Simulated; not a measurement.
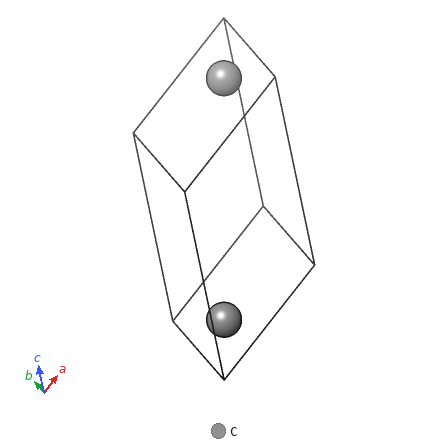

System: C, space group R-3m (No. 166). The picture shows the cell.

Starting cell:
```
CELL_PARAMETERS angstrom
1.22250 0.70581 3.30395
-1.22250 0.70581 3.30395
0.00000 -1.41163 3.30395
ATOMIC_POSITIONS crystal
C 0.16657 0.16657 0.16657
C 0.83343 0.83343 0.83343
```

Input of one of the runs behind the figure:
```
crystal:
  lattice:
    - [1.2225045436, 0.7058133274, 3.3039528707]
    - [-1.2225045436, 0.7058133274, 3.3039528707]
    - [0.0, -1.4116266547, 3.3039528707]
  atoms:
    - { symbol: C, position: [0.1665713917, 0.1665713917, 0.1665713917] }
    - { symbol: C, position: [0.8334286083, 0.8334286083, 0.8334286083] }
basis:
  ecutwfc: 420
kpoints:
  mp_grid: { grid: [12, 12, 12] }
hamiltonian:
  xc: lda
scf:
  occupations: { method: fixed }
output:
  eigenvalues: true
phonons:
  method: dfpt
  dielectric: true
  rigid_motions: translations
  eigenvectors: true
```

Command:
```bash
dft run input.yaml --threads 1 --pin off --max-ram 3072MiB --backend cpu --events-out ev --progress --plain --runs-dir out
```

Calculation: mode Grüneisen parameters, minus d ln(frequency) over d ln(volume), from cells at 0.98 and 1.02 times the rest volume with shape and atoms relaxed, modes matched by rank; plane waves with PAW datasets, Γ-centred k mesh. Level: LDA, no spin polarisation.

- wave cutoff: 420 eV
- k mesh: 12×12×12
- occupations: fixed
- phonon method: linear response
- q mesh: 1×1×1

Predict the mode Grüneisen parameters against frequency.

They run from −0.09 to 0.17; 1 of the 3 modes have negative values and soften under compression.

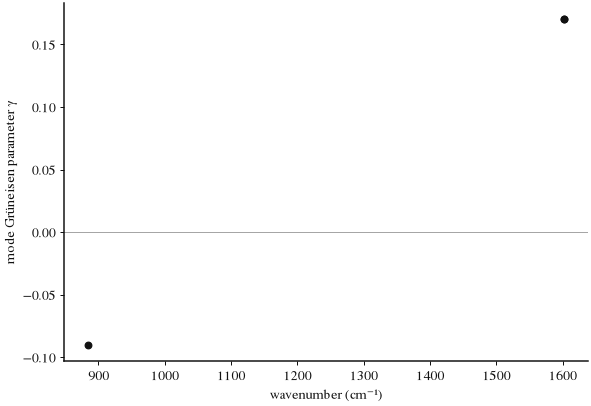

Note: a crossing between the sampled k points may be missed; field response not converged on the k mesh.

Wall time of the runs: LDA fixed-volume relaxation (2 runs, 2 atoms), 17 to 29 s each; LDA cell relaxation (2 atoms), 23 s; LDA phonon run (3 runs), 3.7 to 3.9 min each. They ran on one thread of Intel Xeon at 2.5 GHz (Skylake/Cascade Lake). The times give a sense of scale, and aren't a controlled comparison. The hosts were shared, so the times are rough. The program was a development build.
